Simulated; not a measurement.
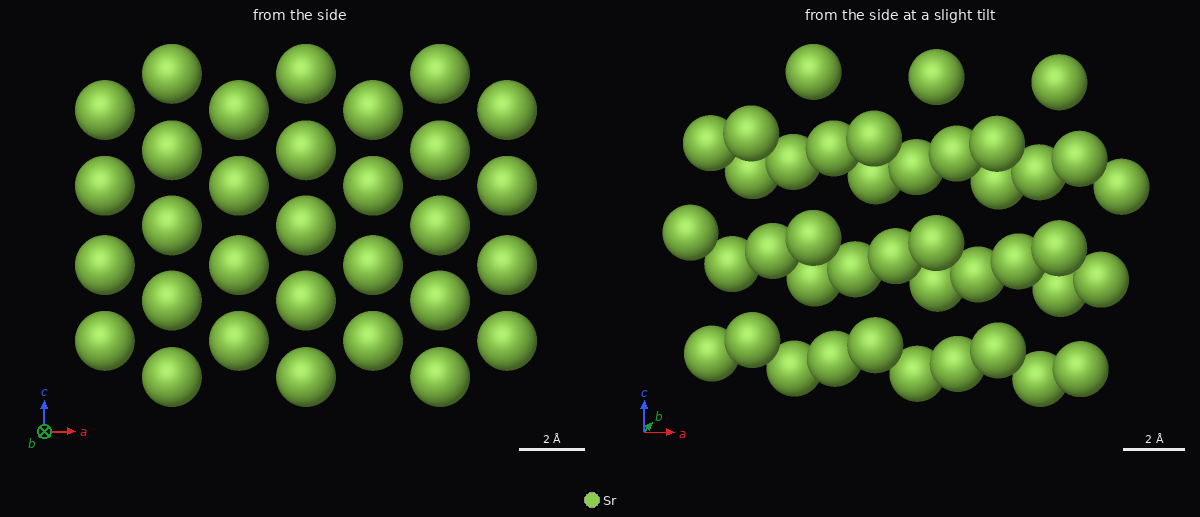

A spheres-only picture of a periodic slab, seen from the side and from the side at a slight tilt. The surface normal points up in side views; the vacuum is left out. 3×1 cells are drawn in the plane, with atoms at the edges repeated.

The cell holds 9 Sr. The slab was cut from bulk Sr (Fm-3m).

> What height do the atoms span?

About 9 Å from the lowest to the highest atom.

> What layers make up the slab, from top to bottom?

Nine planes: Sr / Sr / Sr / Sr / Sr / Sr / Sr / Sr / Sr.

> Which lattice plane is parallel to the surface?

(2 1 1).

The structure was taken from a structure based on an entry of the Crystallography Open Database, from which, or from its relaxed cell, a slab was cut. The atoms were relaxed in a fixed cell with DFT PBEsol, scalar-relativistic, plane waves, PAW.

The PBEsol relaxation behind this (9 atoms in its input) took 5.6 min on one thread (processor not recorded). The command was `dft run input.yaml --threads 1 --pin off --max-ram 3072MiB --backend cpu --events-out ev --progress --plain --runs-dir out`. The program was a development build.
